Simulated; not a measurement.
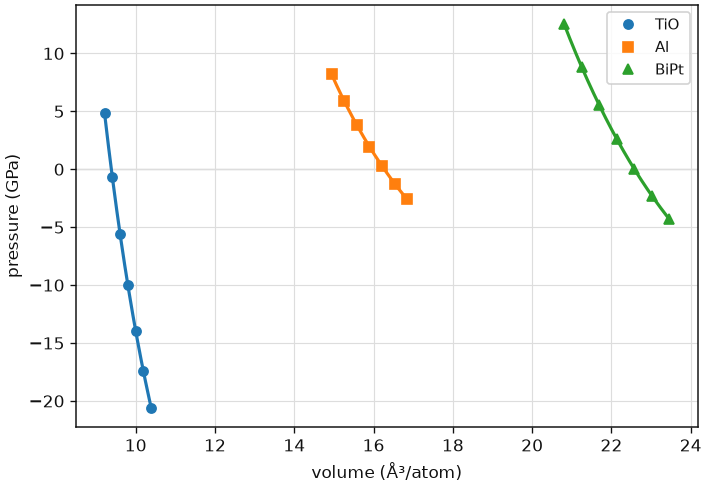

Plotted: pressure against volume, with one curve for each compound, for Al, BiPt and TiO (all in space group P6_3/mmc (No. 194)).

Computed with an electronic-structure code: plane-wave DFT, no spin polarisation; energies at scaled volumes of the given cell, shape and fractions fixed, counted from the fit's minimum, third-order Birch-Murnaghan fit. Level: PBEsol.

- occupations: Fermi–Dirac
- smearing width: 0.05 eV
- potentials: built-in PAW
- wave cutoff: 420 eV
- density cutoff: 1680 eV

Settings that differ: TiO: k mesh 11×11×5; Al: k mesh 11×11×3; BiPt: k mesh 7×7×5.

> Order the curves by fitted equilibrium volume, smallest first.

TiO 9.384, Al 16.269, BiPt 22.580 Å³/atom.

> Order the curves by fitted bulk modulus, smallest first.

Al 80.0, BiPt 124.5, TiO 252.9 GPa.

Keep in mind: spin-orbit coupling left out, heavy elements (BiPt); the atomic fractions, and in a volume scan the shape, are frozen while scaling, which makes layered, chain and framework solids too stiff.

Cost: 3 timed runs behind this (PBEsol equation of state; inputs of 4 atoms) took 8.9 to 29 s of wall time each, on 1 to 2 threads of AMD EPYC 7R13 (Zen 3) or Intel Xeon at 2.3 GHz. The hosts were shared, so the times are rough. The program was a development build.
